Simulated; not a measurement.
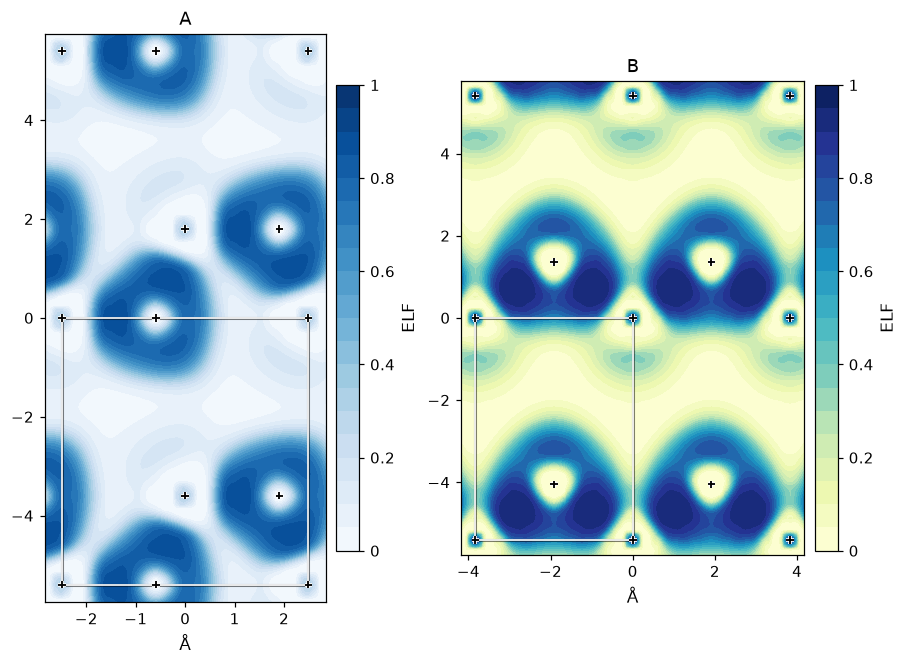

The ELF of 2 systems, each on a plane through atoms (crosses mark nuclei in the plane).

These are results of DFT LDA, scalar-relativistic, plane waves, PAW, not measurements.

System 1: AlN, the (110) plane of the conventional cell. Space group P6₃mc; changed on purpose from its base cell (mode 4 frozen in at +0.000 Å, equal normal strain along x, y and z +0.0083); computed pressure about −5 GPa in this cell; PAW files of the earlier set (soft_1).

System 2: AlGaP$_{2}$, the (100) plane of the conventional cell. Space group P-4m2; a structure from a database of computed crystals, not necessarily the ambient phase; PAW files of the earlier set (soft_1).

```cif
data_structure
_symmetry_space_group_name_H-M 'P 1'
_symmetry_Int_Tables_number 1
_cell_length_a 3.8290
_cell_length_b 3.8290
_cell_length_c 5.4104
_cell_angle_alpha 90.000
_cell_angle_beta 90.000
_cell_angle_gamma 90.000
_cell_volume 79.33
loop_
_atom_site_label
_atom_site_type_symbol
_atom_site_fract_x
_atom_site_fract_y
_atom_site_fract_z
_atom_site_occupancy
Al1 Al 0.50000 0.50000 0.50000 1
Ga1 Ga 0.00000 0.00000 0.00000 1
P1 P 0.00000 0.50000 0.24923 1
P2 P 0.50000 0.00000 0.75077 1
```

Match each panel to its system.

Panel A is system 1, AlN: the plane holds Al and N. Al–N (1.89 Å): the ELF peaks at about 0.90 between the atoms (a shared but strongly polarised pair). Panel B is system 2, AlGaP$_{2}$: the plane holds Al and P. Al–P (2.35 Å): the ELF peaks at about 0.95 between the atoms, as expected for a shared electron pair.

Wall times with 4 atoms in the input: LDA single point, 8 s on one thread; LDA cell relaxation, 41 s on 2 threads. They ran on Arm Neoverse N1. Launch command of the longer: `dft run input.yaml --threads 2 --pin off --max-ram 4096MiB --backend cpu --events-out ev --progress --plain --runs-dir out`. This isn't a like-for-like benchmark. The hosts were shared, and the program was a development build.
